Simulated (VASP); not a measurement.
# Geometry relaxation, with input and output: Co (part 3 of 3)

Continued. System: Co (P-3m1, 2 atoms in the cell). Method: Kohn-Sham DFT of a periodic cell, PBEsol, VASP PAW PBE potentials, recommended, spin-polarised (VASP 6.6.1); cutoff 600 eV, 10×10×6 k-mesh, fermi-dirac of 0.05 eV, collinear spins. The structure derives from a Materials Project entry.

Geometry of the input (Å; fractional positions):
```
2.4874  0.0000  0.0000
-1.2437  2.1541  0.0000
0.0000  0.0000  4.0633
Co 0.3333  0.6667  0.7401
Co 0.6667  0.3333  0.2599
```

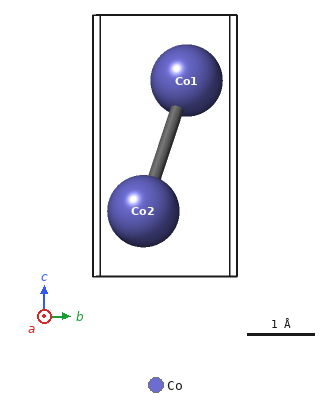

**Figure 1.** The geometry at step 4 of the log (ball-and-stick view of the cell of the calculation, seen at an oblique angle; atoms are numbered from 1 in the order of the input).

### Parts of OUTCAR, continued
```
 -----------------------------------------------------------------------------
  energy-cutoff  :      600.00
  volume of cell :       20.68
      direct lattice vectors                 reciprocal lattice vectors
     2.455646815  0.000000000  0.000000000     0.407224685  0.235111281  0.000000000
    -1.227823408  2.126652525  0.000000000     0.000000000  0.470222563  0.000000000
    -0.000000000 -0.000000000  3.959753328     0.000000000  0.000000000  0.252540984

 POSITION                                       TOTAL-FORCE (eV/Angst)
 -----------------------------------------------------------------------------------
     -0.00000      1.41777      2.96982         0.000000      0.000000     -0.000730
      1.22782      0.70888      0.98994        -0.000000     -0.000000      0.000730
 -----------------------------------------------------------------------------------
    total drift:                                0.000000     -0.000000     -0.000000

  FREE ENERGIE OF THE ION-ELECTRON SYSTEM (eV)
  ---------------------------------------------------
  free  energy   TOTEN  =       -15.4770297653 eV

  energy  without entropy=      -15.4610244230  energy(sigma->0) =      -15.46902709

--------------------------------------- Ionic step        7  -------------------------------------------

 number of electron      18.0000001 magnetization       3.2282238

------------------------ aborting loop because EDIFF is reached ----------------------------------------

  FORCE on cell =-STRESS in cart. coord.  units (eV):
  Direction    XX          YY          ZZ          XY          YZ          ZX
  --------------------------------------------------------------------------------------
  -------------------------------------------------------------------------------------
  Total        0.0775235      0.0775235      0.0968241      0.0000000     -0.0000000      0.0000000
  in kB        6.0064206      6.0064206      7.5018060      0.0000000     -0.0000000      0.0000000
  external PRESSURE =       6.5048824 kB  Pullay stress =       0.0000000 kB

 VOLUME and BASIS-vectors are now :
 -----------------------------------------------------------------------------
  energy-cutoff  :      600.00
  volume of cell :       20.68
      direct lattice vectors                 reciprocal lattice vectors
     2.455498045  0.000000000  0.000000000     0.407249357  0.235125526  0.000000000
    -1.227749023  2.126523686  0.000000000     0.000000000  0.470251052  0.000000000
    -0.000000000 -0.000000000  3.960210776     0.000000000  0.000000000  0.252511812

 POSITION                                       TOTAL-FORCE (eV/Angst)
 -----------------------------------------------------------------------------------
     -0.00000      1.41768      2.96958        -0.000000     -0.000000      0.007526
      1.22775      0.70884      0.99063         0.000000      0.000000     -0.007526
 -----------------------------------------------------------------------------------
    total drift:                                0.000000     -0.000000     -0.000000

  FREE ENERGIE OF THE ION-ELECTRON SYSTEM (eV)
  ---------------------------------------------------
  free  energy   TOTEN  =       -15.4770256164 eV

  energy  without entropy=      -15.4610158851  energy(sigma->0) =      -15.46902075

--------------------------------------- Ionic step        8  -------------------------------------------

 number of electron      18.0000000 magnetization       3.2414753

------------------------ aborting loop because EDIFF is reached ----------------------------------------

  FORCE on cell =-STRESS in cart. coord.  units (eV):
  Direction    XX          YY          ZZ          XY          YZ          ZX
  --------------------------------------------------------------------------------------
  -------------------------------------------------------------------------------------
  Total       -0.0848439     -0.0848439     -0.1064834      0.0000000      0.0000000      0.0000000
  in kB       -6.5350139     -6.5350139     -8.2017750      0.0000000      0.0000000      0.0000000
  external PRESSURE =      -7.0906009 kB  Pullay stress =       0.0000000 kB

 VOLUME and BASIS-vectors are now :
 -----------------------------------------------------------------------------
  energy-cutoff  :      600.00
  volume of cell :       20.80
      direct lattice vectors                 reciprocal lattice vectors
     2.459741957  0.000000000  0.000000000     0.406546710  0.234719852  0.000000000
    -1.229870978  2.130199021  0.000000000     0.000000000  0.469439705  0.000000000
    -0.000000000 -0.000000000  3.969856223     0.000000000  0.000000000  0.251898291

 POSITION                                       TOTAL-FORCE (eV/Angst)
 -----------------------------------------------------------------------------------
     -0.00000      1.42013      2.97633        -0.000000     -0.000000      0.014443
      1.22987      0.71007      0.99353         0.000000      0.000000     -0.014443
 -----------------------------------------------------------------------------------
    total drift:                                0.000000     -0.000000      0.000000

  FREE ENERGIE OF THE ION-ELECTRON SYSTEM (eV)
  ---------------------------------------------------
  free  energy   TOTEN  =       -15.4769739357 eV

  energy  without entropy=      -15.4611365595  energy(sigma->0) =      -15.46905525

--------------------------------------- Ionic step        9  -------------------------------------------

 number of electron      18.0000001 magnetization       3.2345627

 Free energy of the ion-electron system (eV)
  ---------------------------------------------------
  ext. energy  EPLUGINS =         0.00000000
  ---------------------------------------------------
  free energy    TOTEN  =       -15.47713487 eV

  energy without entropy =      -15.46120335  energy(sigma->0) =      -15.46916911

 E-fermi :  10.6812     XC(G=0): -13.8507     alpha+bet :-18.5543

 val. band max:       10.6776487557   @ k =   0.1000  -0.0000   0.1667
 cond. band min:      10.6884085776   @ k =   0.1000   0.1000   0.1667
 fundamental gap:      0.0107598220
 Fermi energy:        10.6811502496

 spin component 1

 k-point     1 :       0.0000    0.0000    0.0000
  band No.  band energies     occupation
      1       1.4766      1.00000
      2       5.3492      1.00000
      3       8.0607      1.00000
      4       8.0708      1.00000
      5       8.0708      1.00000
      6       8.4125      1.00000
      7       8.4125      1.00000
      8       8.7822      1.00000
      9       8.7822      1.00000
     10       9.9787      1.00000
     11       9.9787      1.00000
     12      10.5871      0.86764
     13      17.4976      0.00000
     14      32.9940      0.00000
     15      35.9787      0.00000

 k-point     2 :       0.1000   -0.0000    0.0000
  band No.  band energies     occupation
      1       1.8373      1.00000
      2       5.5648      1.00000
      3       7.7606      1.00000
      4       8.2447      1.00000
      5       8.2849      1.00000
      6       8.3725      1.00000
      7       8.5028      1.00000
      8       8.5660      1.00000
      9       8.6740      1.00000
     10       8.9894      1.00000
     11      10.0246      1.00000
     12      12.0946      0.00000
     13      17.5539      0.00000
     14      30.5642      0.00000
     15      33.2651      0.00000

 k-point     3 :       0.2000   -0.0000    0.0000
  band No.  band energies     occupation
      1       2.8578      1.00000
      2       6.0325      1.00000
      3       7.4177      1.00000
      4       7.5107      1.00000
      5       8.1200      1.00000
      6       8.4256      1.00000
      7       8.6493      1.00000
      8       8.7220      1.00000
      9       8.7567      1.00000
     10       8.9832      1.00000
     11      10.1113      0.99999
     12      14.1656      0.00000
     13      17.7617      0.00000
     14      25.9320      0.00000
     15      30.4054      0.00000

 k-point     4 :       0.3000   -0.0000    0.0000
  band No.  band energies     occupation
      1       4.2780      1.00000
      2       6.1661      1.00000
      3       6.7041      1.00000
      4       7.3728      1.00000
      5       8.1320      1.00000
      6       8.1600      1.00000
      7       8.4077      1.00000
      8       9.3595      1.00000
      9       9.4497      1.00000
     10       9.5389      1.00000
     11      10.1798      0.99996
     12      16.4979      0.00000
     13      18.0601      0.00000
     14      21.7794      0.00000
     15      28.0734      0.00000

 k-point     5 :       0.4000   -0.0000    0.0000
  band No.  band energies     occupation
      1       5.3965      1.00000
      2       5.9386      1.00000
      3       6.2170      1.00000
      4       7.7453      1.00000
      5       7.9659      1.00000
      6       8.2254      1.00000
      7       8.3941      1.00000
      8       9.9026      1.00000
      9      10.0497      1.00000
     10      10.2166      0.99991
     11      10.6712      0.54978
     12      16.4952      0.00000
     13      18.9878      0.00000
     14      20.5896      0.00000
     15      25.9254      0.00000

 [... the levels of 18 k-points are left out ...]

 k-point    24 :       0.5000   -0.0000    0.1667
  band No.  band energies     occupation
      1       5.4733      1.00000
      2       5.7934      1.00000
      3       6.5454      1.00000
      4       7.1795      1.00000
      5       8.0237      1.00000
      6       8.5193      1.00000
      7       9.2764      1.00000
      8       9.9891      1.00000
      9      10.1665      0.99997
     10      10.2637      0.99976
     11      11.9054      0.00000
     12      14.0493      0.00000
     13      19.8573      0.00000
     14      20.1473      0.00000
     15      25.7066      0.00000

 [... further k-points ...]

 spin component 2

 k-point     1 :       0.0000    0.0000    0.0000
  band No.  band energies     occupation
      1       1.5612      1.00000
      2       6.3198      1.00000
      3       9.6833      1.00000
      4       9.6950      1.00000
      5       9.6950      1.00000
      6      10.0912      0.99999
      7      10.0913      0.99999
      8      10.5201      0.96164
      9      10.5201      0.96164
     10      10.6266      0.74840
     11      11.8336      0.00000
     12      11.8336      0.00000
     13      18.5476      0.00000
     14      32.8498      0.00000
     15      36.2163      0.00000

 k-point     2 :       0.1000   -0.0000    0.0000
  band No.  band energies     occupation
      1       1.9236      1.00000
      2       6.5632      1.00000
      3       9.3272      1.00000
      4       9.6814      1.00000
      5       9.8852      1.00000
      6       9.9337      1.00000
      7      10.0325      1.00000
      8      10.2590      0.99978
      9      10.3952      0.99673
     10      10.4381      0.99232
     11      11.8875      0.00000
     12      13.0779      0.00000
     13      18.5730      0.00000
     14      30.8124      0.00000
     15      33.5858      0.00000

 k-point     3 :       0.2000   -0.0000    0.0000
  band No.  band energies     occupation
      1       2.9594      1.00000
      2       7.1250      1.00000
      3       8.6275      1.00000
      4       8.8742      1.00000
      5       9.7087      1.00000
      6      10.1107      0.99999
      7      10.2081      0.99992
      8      10.4109      0.99553
      9      10.4400      0.99202
     10      10.7166      0.32968
     11      11.9880      0.00000
     12      15.0390      0.00000
     13      18.6834      0.00000
     14      26.3962      0.00000
     15      30.7617      0.00000

 k-point     4 :       0.3000   -0.0000    0.0000
  band No.  band energies     occupation
      1       4.4744      1.00000
      2       7.4055      1.00000
      3       7.8659      1.00000
      4       8.6203      1.00000
      5       9.6630      1.00000
      6       9.8087      1.00000
      7       9.9310      1.00000
      8      11.1244      0.00014
      9      11.1322      0.00012
     10      11.3295      0.00000
     11      12.0662      0.00000
     12      17.2676      0.00000
     13      18.8168      0.00000
     14      22.3979      0.00000
     15      28.3750      0.00000

 k-point     5 :       0.4000   -0.0000    0.0000
  band No.  band energies     occupation
      1       5.9718      1.00000
      2       7.1819      1.00000
      3       7.4144      1.00000
      4       8.6532      1.00000
      5       9.5891      1.00000
      6       9.7117      1.00000
      7       9.9401      1.00000
      8      11.7432      0.00000
      9      11.9008      0.00000
     10      12.1077      0.00000
     11      12.2244      0.00000
     12      17.2830      0.00000
     13      19.6305      0.00000
     14      21.1802      0.00000
     15      26.4026      0.00000

 [... the levels of 18 k-points are left out ...]

 k-point    24 :       0.5000   -0.0000    0.1667
  band No.  band energies     occupation
      1       6.4661      1.00000
      2       6.9661      1.00000
      3       7.7029      1.00000
      4       8.2756      1.00000
      5       9.6490      1.00000
      6      10.0273      1.00000
      7      10.4279      0.99372
      8      11.8461      0.00000
      9      12.0403      0.00000
     10      12.1476      0.00000
     11      13.0890      0.00000
     12      15.0159      0.00000
     13      20.5035      0.00000
     14      20.8142      0.00000
     15      26.1530      0.00000

 [... further k-points ...]

------------------------ aborting loop because EDIFF is reached ----------------------------------------

  FORCE on cell =-STRESS in cart. coord.  units (eV):
  Direction    XX          YY          ZZ          XY          YZ          ZX
  --------------------------------------------------------------------------------------
  -------------------------------------------------------------------------------------
  Total        0.0084886      0.0084886      0.0030603      0.0000000     -0.0000000      0.0000000
  in kB        0.6559663      0.6559663      0.2364891      0.0000000     -0.0000000      0.0000000
  external PRESSURE =       0.5161405 kB  Pullay stress =       0.0000000 kB

 VOLUME and BASIS-vectors are now :
 -----------------------------------------------------------------------------
  energy-cutoff  :      600.00
  volume of cell :       20.73
      direct lattice vectors                 reciprocal lattice vectors
     2.457381740  0.000000000  0.000000000     0.406937182  0.234945292  0.000000000
    -1.228690870  2.128155013  0.000000000     0.000000000  0.469890583  0.000000000
    -0.000000000 -0.000000000  3.964491986     0.000000000  0.000000000  0.252239128

 POSITION                                       TOTAL-FORCE (eV/Angst)
 -----------------------------------------------------------------------------------
     -0.00000      1.41877      2.97258        -0.000000     -0.000000      0.011182
      1.22869      0.70939      0.99191         0.000000      0.000000     -0.011182
 -----------------------------------------------------------------------------------
    total drift:                               -0.000000      0.000000      0.000000

  FREE ENERGIE OF THE ION-ELECTRON SYSTEM (eV)
  ---------------------------------------------------
  free  energy   TOTEN  =       -15.4771348718 eV

  energy  without entropy=      -15.4612033456  energy(sigma->0) =      -15.46916911

 reached required accuracy - stopping structural energy minimisation

 total charge

# of ion       s       p       d       tot
------------------------------------------
    1        0.510   0.567   7.286   8.364
    2        0.510   0.567   7.286   8.364
--------------------------------------------------
tot          1.019   1.135  14.573  16.727

 magnetization (x)

# of ion       s       p       d       tot
------------------------------------------
    1       -0.013  -0.048   1.684   1.622
    2       -0.013  -0.048   1.684   1.622
--------------------------------------------------
tot         -0.027  -0.096   3.368   3.244
```

### CONTCAR
```
Co
   1.00000000000000
     2.4573817396255753    0.0000000000000000    0.0000000000000000
    -1.2286908698127876    2.1281550133195726    0.0000000000000000
    -0.0000000000000000   -0.0000000000000000    3.9644919857571397
  Co
     2
Direct
     0.3333333332999970    0.6666666667000030    0.7498004075545557
     0.6666666667000030    0.3333333332999970    0.2501995924454444

  0.00000000E+00  0.00000000E+00  0.00000000E+00
  0.00000000E+00  0.00000000E+00  0.00000000E+00
```

### Trajectory as extended XYZ (Å, eV, eV/Å), 9 frames, from step=0 to step=8
```
2
Lattice="2.4874 0.0000 0.0000 -1.2437 2.1541 0.0000 0.0000 0.0000 4.0633" Properties=species:S:1:pos:R:3:forces:R:3 step=0 energy=-15.42451
Co    0.0000    1.4361    3.0074    0.0000   0.0000   0.4202
Co    1.2437    0.7180    1.0559    0.0000   0.0000  -0.4202
2
Lattice="2.4152 0.0000 0.0000 -1.2076 2.0916 0.0000 -0.0000 0.0000 3.9146" Properties=species:S:1:pos:R:3:forces:R:3 step=1 energy=-15.43489
Co    0.0000    1.3944    2.9169    0.0000   0.0000   0.3855
Co    1.2076    0.6972    0.9977    0.0000   0.0000  -0.3855
2
Lattice="2.4482 0.0000 0.0000 -1.2241 2.1202 0.0000 -0.0000 0.0000 3.9826" Properties=species:S:1:pos:R:3:forces:R:3 step=2 energy=-15.46432
Co    0.0000    1.4135    2.9581    0.0000   0.0000   0.4237
Co    1.2241    0.7067    1.0245    0.0000   0.0000  -0.4237
2
Lattice="2.4536 0.0000 0.0000 -1.2268 2.1249 0.0000 -0.0000 -0.0000 3.9660" Properties=species:S:1:pos:R:3:forces:R:3 step=3 energy=-15.47610
Co    0.0000    1.4166    2.9666    0.0000   0.0000   0.1120
Co    1.2268    0.7083    0.9993    0.0000   0.0000  -0.1120
2
Lattice="2.4558 0.0000 0.0000 -1.2279 2.1268 0.0000 -0.0000 -0.0000 3.9593" Properties=species:S:1:pos:R:3:forces:R:3 step=4 energy=-15.47702
Co    0.0000    1.4179    2.9701    0.0000   0.0000  -0.0075
Co    1.2279    0.7089    0.9892    0.0000   0.0000   0.0075
2
Lattice="2.4556 0.0000 0.0000 -1.2278 2.1267 0.0000 -0.0000 -0.0000 3.9598" Properties=species:S:1:pos:R:3:forces:R:3 step=5 energy=-15.47703
Co    0.0000    1.4178    2.9698    0.0000   0.0000  -0.0007
Co    1.2278    0.7089    0.9899    0.0000   0.0000   0.0007
2
Lattice="2.4555 0.0000 0.0000 -1.2277 2.1265 0.0000 -0.0000 -0.0000 3.9602" Properties=species:S:1:pos:R:3:forces:R:3 step=6 energy=-15.47703
Co    0.0000    1.4177    2.9696    0.0000   0.0000   0.0075
Co    1.2277    0.7088    0.9906    0.0000   0.0000  -0.0075
2
Lattice="2.4597 0.0000 0.0000 -1.2299 2.1302 0.0000 -0.0000 -0.0000 3.9699" Properties=species:S:1:pos:R:3:forces:R:3 step=7 energy=-15.47697
Co    0.0000    1.4201    2.9763    0.0000   0.0000   0.0144
Co    1.2299    0.7101    0.9935    0.0000   0.0000  -0.0144
2
Lattice="2.4574 0.0000 0.0000 -1.2287 2.1282 0.0000 -0.0000 -0.0000 3.9645" Properties=species:S:1:pos:R:3:forces:R:3 step=8 energy=-15.47713
Co    0.0000    1.4188    2.9726    0.0000   0.0000   0.0112
Co    1.2287    0.7094    0.9919    0.0000   0.0000  -0.0112
```

### Results in brief

| quantity | value |
| --- | --- |
| outcome | converged |
| space group (tolerance 0.01 Å) | P-3m1 (164) → P6₃/mmc (194) |
| electrons treated | 18 |
| free energy | −15.4771 eV |
| gap on the k-point mesh | none (metallic) |
| net moment of the cell | 3.23 μB |
| pressure | 0.05 GPa |
| final volume | 20.73 Å³ |
| largest force (length of the vector) at the end | 0.011 eV/Å |
| final cell | a = 2.457 Å, b = 2.457 Å, c = 3.964 Å, α = 90.00°, β = 90.00°, γ = 120.00° |
| wall time | 97 s |
| peak memory | 0.18 GiB |

Hardware used: one MPI rank of Intel Xeon 6975P-C (Granite Rapids). The host was shared with other jobs.
